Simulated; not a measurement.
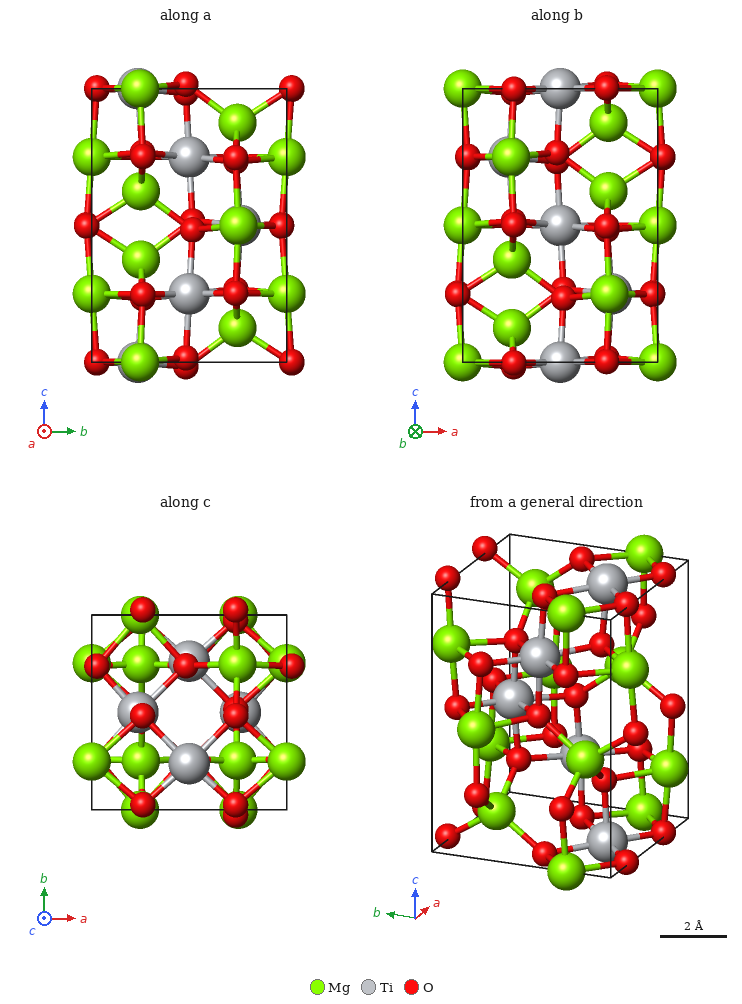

Ball-and-stick representation of a periodic structure, projected along the a axis, along the b axis, along the c axis and from a general direction. One conventional unit cell is framed, with atoms on its boundary repeated.

Cell parameters: a = 5.98 Å, b = 5.98 Å, c = 8.40 Å, α = 90.00°, β = 90.00°, γ = 90.00°.

Sticks mark Mg–O up to 2.54 Å, O–Ti up to 2.44 Å (cut-off distances).

Give the chemical formula.

Answer. Mg2TiO4. The cell holds 8 Mg, 4 Ti, 16 O, counting shared atoms by their share.

Give the coordination environment of Ti.

Answer. Each Ti has six O in a distorted octahedral arrangement at about 1.9 to 2.1 Å. Some metal-metal contacts may not be counted.

How far does the bonding extend?

Answer. The bonds build a three-dimensional framework.

It derives from a structure listed in the Materials Project. Earlier steps of the study may have refined or changed the cell and positions. The program was used for an electronic-structure calculation on it.

At this level of theory the cell isn't at rest (compressed, at 4 GPa), so its distances can differ from those at equilibrium, the more so the softer the solid.

Timing: the run behind this (28 atoms in its input) took 86 s on one thread of Arm Neoverse V1. The command was `dft run input.yaml --threads 1 --pin off --max-ram 2560MiB --backend cpu --events-out ev --progress --plain --runs-dir out`. The host was shared with other jobs. The program was a development build.
